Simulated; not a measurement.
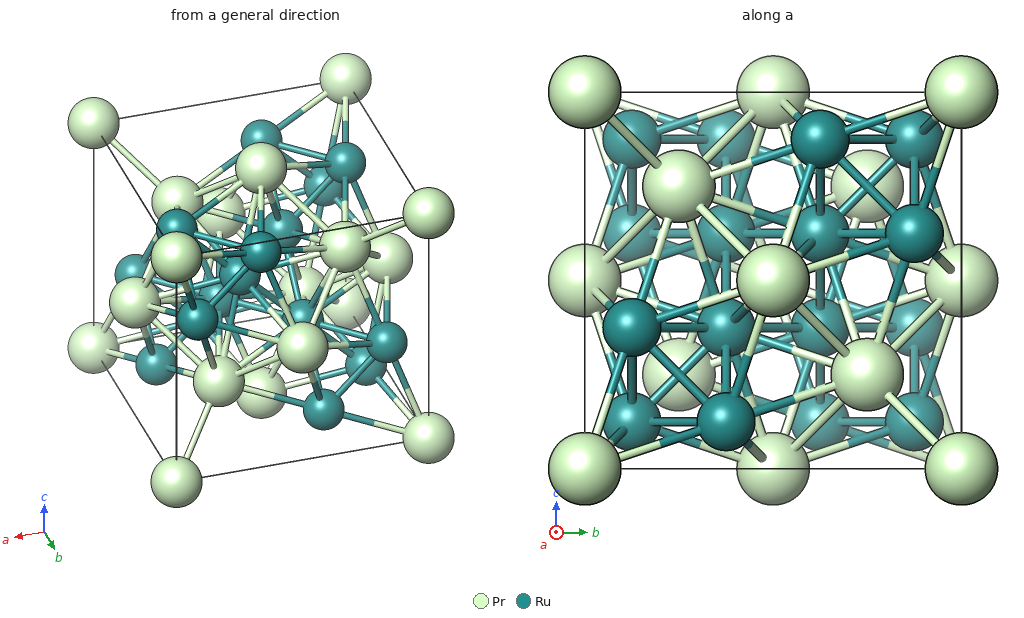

A ball-and-stick picture of a crystal structure, seen from a general direction and along the a axis. Thin lines show the conventional unit cell, with boundary atoms drawn in all their periodic places.

Cell constants: a = 7.623 Å, b = 7.623 Å, c = 7.623 Å, α = 90.00°, β = 90.00°, γ = 90.00°.

Sticks mark Pr–Pr up to 3.62 Å, Pr–Ru up to 3.54 Å, Ru–Ru up to 3.02 Å (cut-off distances).

What composition does the cell have?

Answer. PrRu₂. The cell holds 8 Pr, 16 Ru, counting shared atoms by their share.

State the space group and its number.

Answer. Fd-3m (No. 227), with Pr on 8a and Ru on 16d.

Which textbook structure type do you recognise?

Answer. Cubic Laves phase (C15, MgCu₂ type).

What does the coordination shell of Ru look like?

Answer. Each Ru has six Pr and six Ru (about 3.2 Å to Pr, 2.7 Å to Ru).

How do the bonded atoms link up through the crystal?

Answer. The bonds build a three-dimensional framework.

The structure comes from a structure as deposited in the Crystallography Open Database. Earlier steps of the study may have refined or changed the cell and positions. An electronic-structure calculation with the program was run on it.

The run behind this (6 atoms in its input) took 85 s on 2 threads (processor not recorded). The program was a development build.
